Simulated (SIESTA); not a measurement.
**TaO2: 7 runs along one coordinate**

System: TaO2 (P4₂/mnm, 6 atoms in the cell).
Method: Kohn-Sham DFT of a periodic cell, PBEsol, PseudoDojo 0.4 standard, converted to PSML, no spin polarisation (SIESTA 5.4.2).

The 7 runs differ only in the geometry, by an even scaling of the cell at fixed fractional positions. The structure derives from a Materials Project entry.

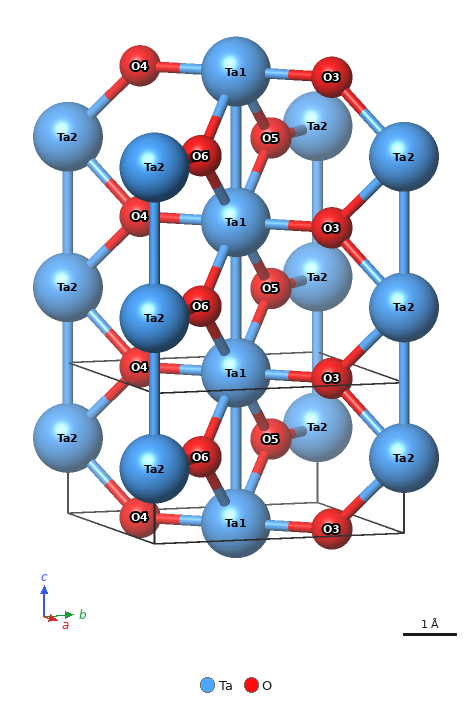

Figure 1. The structure of run 4 (ball-and-stick view of the cell of the calculation, repeated 1 × 1 × 3, seen slightly off an axis; atoms are numbered from 1 in the order of the input). An atom can appear more than once, as a periodic image.

## Input of run 4
```
SystemName                      TaO2
SystemLabel                     TaO2
NumberOfSpecies                 2
NumberOfAtoms                   6
%block ChemicalSpeciesLabel
  1  73 Ta
  2   8 O
%endblock ChemicalSpeciesLabel

LatticeConstant                 1.0 Ang
%block LatticeVectors
     5.0071460000     0.0000000000     0.0000000000
     0.0000000000     5.0071460000     0.0000000000
     0.0000000000     0.0000000000     2.8761010000
%endblock LatticeVectors
AtomicCoordinatesFormat         Fractional
%block AtomicCoordinatesAndAtomicSpecies
     0.5000000000     0.5000000000     0.0000000000  1  Ta
     0.0000000000     0.0000000000     0.5000000000  1  Ta
     0.7852760000     0.7852760000     0.0000000000  2  O
     0.2147240000     0.2147240000     0.0000000000  2  O
     0.2852760000     0.7147240000     0.5000000000  2  O
     0.7147240000     0.2852760000     0.5000000000  2  O
%endblock AtomicCoordinatesAndAtomicSpecies

%block kgrid.MonkhorstPack
    6   0   0  0.0
    0   6   0  0.0
    0   0   9  0.0
%endblock kgrid.MonkhorstPack
XC.Functional                   GGA
XC.Authors                      PBEsol
PAO.BasisSize                   DZP
PAO.EnergyShift                 0.003 Ry
Mesh.Cutoff                     800 Ry
OccupationFunction              FD
ElectronicTemperature           0.05 eV
MaxSCFIterations                120
SCF.MustConverge                false
SCF.Mixer.Method                Pulay
SCF.Mixer.Weight                0.25
SCF.Mixer.History               8
SCF.DM.Tolerance                5.0e-05
SCF.H.Tolerance                 1.0e-03 eV
WriteForces                     true
Charge.Mulliken                 end
%block PAO.Basis
  Ta 5
  n=5 0 2
    3.138 0.000
  n=6 0 2
    7.687 0.000
  n=5 1 2
    3.782 0.000
  n=6 1 1
    7.687
  n=5 2 2
    7.138 0.000
%endblock PAO.Basis
```

Command:
```bash
siesta < TaO2.fdf > TaO2.out 2>&1
```

Run 5 differs from it as follows:
```diff
-     5.0071460000     0.0000000000     0.0000000000
-     0.0000000000     5.0071460000     0.0000000000
-     0.0000000000     0.0000000000     2.8761010000
+     5.0403068737     0.0000000000     0.0000000000
+     0.0000000000     5.0403068737     0.0000000000
+     0.0000000000     0.0000000000     2.8951485816
```

## Results, with one run withheld

```tsv
run	volume per atom (Å³)	free energy per atom, from the lowest run given (meV)	pressure (GPa)
1	11.297	19.83	13.00
2	11.537	5.34	6.48
3	11.778	0.00	0.72
4	12.018	2.99	−4.58
5	12.258	?	?
6	12.499	30.58	−13.46
7	12.739	53.65	−17.22
```

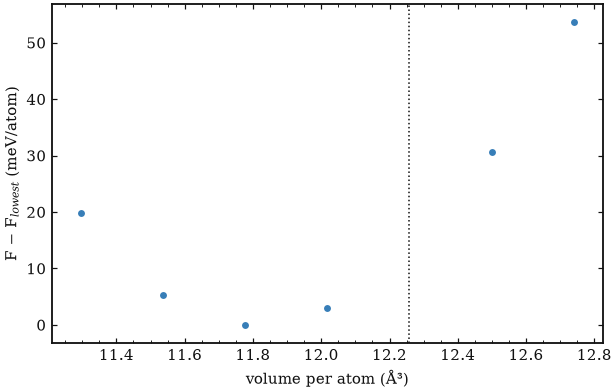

Figure 2. Free energy per atom of the runs given; the dotted line marks run 5.

Estimate the energy of run 5 from the others.

A cubic polynomial in V^(−2/3) (the Birch–Murnaghan form), fitted to the 6 runs given, misses them by at most 0.02 meV per atom. With x = V^(−2/3) − 0.19121 Å⁻², it reads F = 1.5677 − 1962.2 x + 5.9411e+05 x² + 4.478e+05 x³ (meV per atom). At run 5 it gives 13.41 meV per atom, and the run itself gives 13.46. The slope of the fit gives a pressure −dF/dV of −9.25 GPa there, and the run prints −9.28 GPa. The fit has its minimum at 11.807 Å³ per atom, where V d²F/dV² gives 268 GPa. Cell shape and fractional positions are held, so this is the stiffness under even scaling; the relaxed bulk modulus wasn't computed.

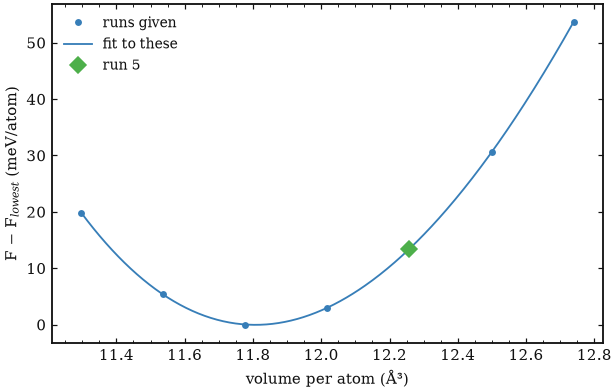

Figure 3. The fit and the withheld run.

## Some lines of the output (run 5)
```
[...]
outcell: Cell volume (Ang**3)        :     73.5504
stepf: Fermi-Dirac step function
siesta: Etot    =     -5323.963705
siesta: FreeEng =     -5323.985799
        iscf     Eharris(eV)        E_KS(eV)     FreeEng(eV)     dDmax    Ef(eV) dHmax(eV)
siesta: E_KS(eV) =            -5340.8266
siesta: E_KS - E_eggbox =     -5340.8266
siesta: Etot    =     -5340.826585
siesta: FreeEng =     -5340.849467
siesta:         Fermi =      -3.871914
siesta: Cell volume =         73.550362 Ang**3
    Orbital volume contribution        =           3.637185 eV
```

Notes: Points of doubt noted for this run: mulliken charges of long orbitals. Spin–orbit coupling is left out, which matters for Ta. With a small basis of atomic orbitals these values can differ much from converged plane-wave results.

Time and hardware: 7 timed runs behind this (PBEsol single point; inputs of 6 atoms) took 79 to 95 s of wall time each (median 92 s), on one thread of Arm Neoverse V2. The hosts were shared with other jobs, which can slow a run.
